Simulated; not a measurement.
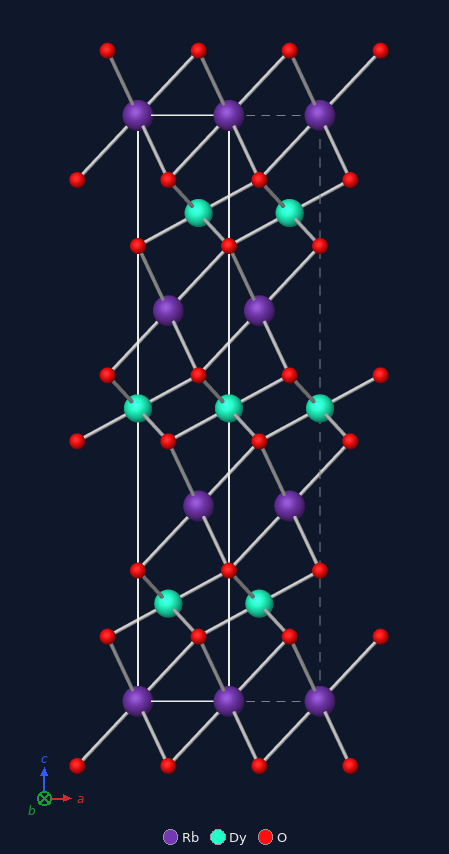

Crystal structure, ball-and-stick style, seen along the b axis. The solid frame is a single conventional unit cell within a 2×1×1 block. A few atoms beyond the faces are included.

Cell dimensions are a = 3.480 Å, b = 3.480 Å, c = 19.400 Å, α = 90.00°, β = 90.00°, γ = 120.00°.

The composition is RbDyO2.

What are the crystal system and the lattice centring?

Rhombohedral (trigonal R) lattice; the crystal system is trigonal.

Describe the environment of the Rb atoms.

Each Rb has six O at about 2.9 Å.

Does the bonding give isolated units, chains, sheets or a framework?

With all bonds counted the structure is a three-dimensional framework. Leaving out the bonds to Rb, what remains is DyO2 layers parallel to (001).

The structure comes from a structure as deposited in the Crystallography Open Database. Earlier steps of the study may have refined or changed the cell and positions. It was set up as input for a calculation with the program.

Run time: the run behind this (4 atoms in its input) lasted 1.4 s of wall time on one thread (processor not recorded). The program was a development build.
